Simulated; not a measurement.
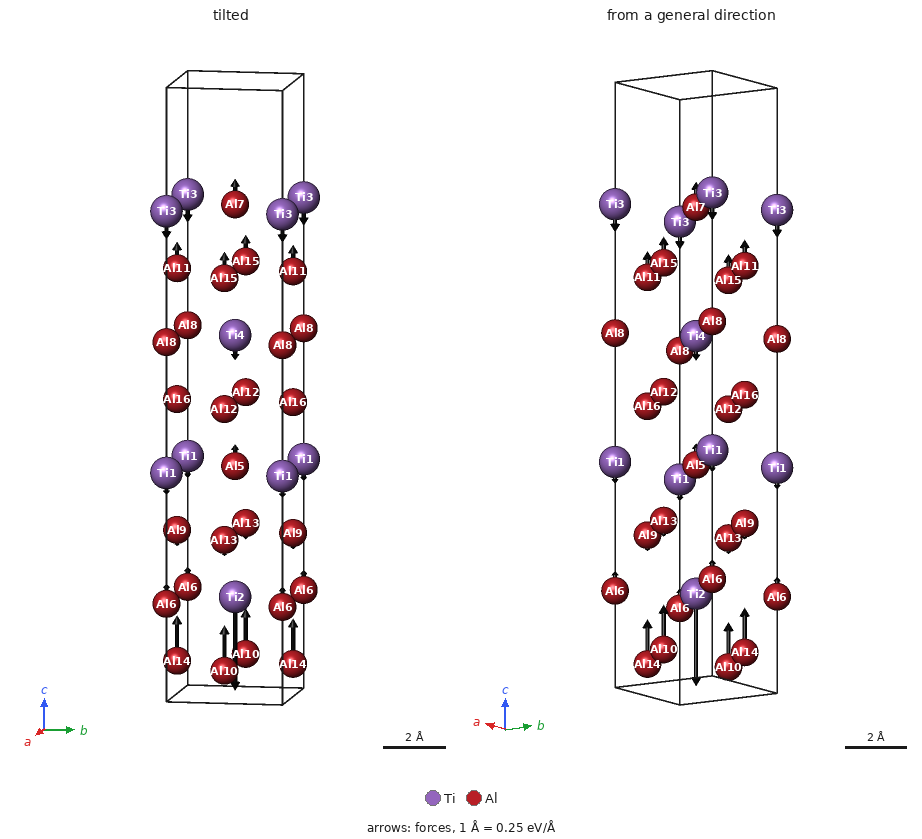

The structure above is drawn in spheres-only style and viewed slightly off an axis and from a general direction. The wireframe shows the simulation cell. The arrows are the computed forces on the atoms.

System: TiAl₃. Electronic-structure method: unnamed code, DFT PBE, scalar-relativistic, plane waves, PAW. Parameters: a 420 eV plane-wave basis, a 12×12×3 k-point grid, Gaussian smearing of 0.15 eV, no spin polarisation.

> Is this geometry relaxed?

No. The atoms still feel forces of up to about 0.65 eV/Å, far above a usual threshold of 0.01 to 0.03 eV/Å.

> Identify the atom with the maximum force.

Ti2, about 0.65 eV/Å.

Provenance: a structure listed in the Materials Project. The crystal was then opened or pressed together across a cut. It went into a calculation with the program.

Cost: the PBE single point behind this (16 atoms in its input) took 52 s of wall time on 2 threads of Intel Xeon Platinum 8259CL (Skylake/Cascade Lake), with a peak memory of 1 GiB. The host was shared, and the program was a development build.
